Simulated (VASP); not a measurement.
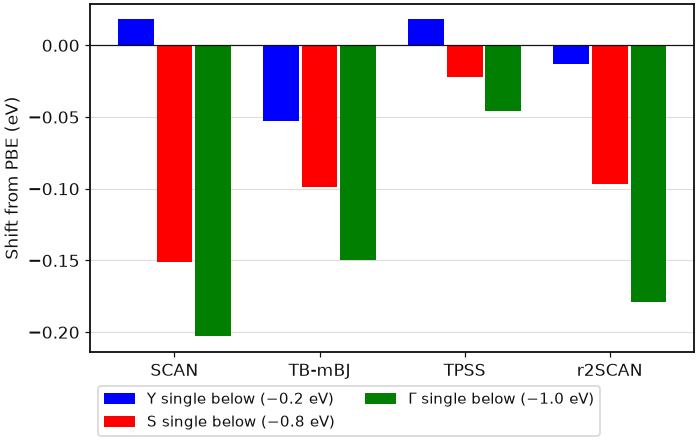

Levels near the Fermi level of TiSi, space group Amm2, 2 atoms in the primitive cell (a = 3.80 Å, b = 2.80 Å, c = 2.80 Å, α = 80.36°, β = 90.00°, γ = 90.00°), a metal, by five methods on one cell, as shifts from PBE. Each level is counted from the Fermi level of its run and named by k point, degeneracy (spin aside) and side; the legend gives its PBE energy. In reduced coordinates of the cell that was run, Y is (0, −0.5, −0.5) and S is (0, 0, −0.5).

Question: Which method departs most from PBE, and how?

Answer: SCAN: it moves Y single below by +0.02 eV, S single below by −0.15 eV and Γ single below by −0.20 eV.

| method | Y single below (eV) | S single below (eV) | Γ single below (eV) |
| --- | --- | --- | --- |
| PBE | −0.21 | −0.82 | −1.03 |
| SCAN | −0.20 | −0.98 | −1.24 |
| TB-mBJ | −0.27 | −0.92 | −1.18 |
| TPSS | −0.20 | −0.85 | −1.08 |
| r2SCAN | −0.23 | −0.92 | −1.21 |

Settings. PBE: VASP PAW PBE potentials, release 64 (Ti_sv, Si), 7×10×10 k mesh, 520 eV cutoff, Fermi-Dirac smearing of 0.05 eV (VASP 6.6.1). SCAN: VASP PAW PBE potentials, release 64 (Ti_sv, Si), 7×10×10 k mesh, 520 eV cutoff, Fermi-Dirac smearing of 0.05 eV (VASP 6.6.1). TB-mBJ: VASP PAW PBE potentials, release 64 (Ti_sv, Si), 7×10×10 k mesh, 520 eV cutoff, Fermi-Dirac smearing of 0.05 eV (VASP). TPSS: VASP PAW PBE potentials, release 64 (Ti_sv, Si), 7×10×10 k mesh, 520 eV cutoff, Fermi-Dirac smearing of 0.05 eV (VASP 6.6.1). r2SCAN: VASP PAW PBE potentials, release 64 (Ti_sv, Si), 7×10×10 k mesh, 520 eV cutoff, Fermi-Dirac smearing of 0.05 eV (VASP). No run carries moments or holds spin-orbit coupling.

The cell comes from a database of computed structures, and whether it is the stable form of this composition wasn't checked. SCAN, TB-mBJ, TPSS and r2SCAN: the PAW data sets were made with another functional. TB-mBJ: this is a model potential built to give gaps, with no total energy. The Fermi levels are those of this mesh and smearing.

Wall times with 2 atoms in the input: PBE single point, 20 s; TB-mBJ band structure, 2.2 min; r2SCAN band structure, 4.3 min; TPSS band structure, 5 min; SCAN band structure, 5.3 min. They ran on one MPI rank of Intel Xeon 6975P-C (Granite Rapids) or Intel Xeon Platinum 8375C (Ice Lake). Launch command: `mpirun -np 1 vasp_std > vasp.out`. Each time covers all that its run computed. The hosts were shared with other jobs.
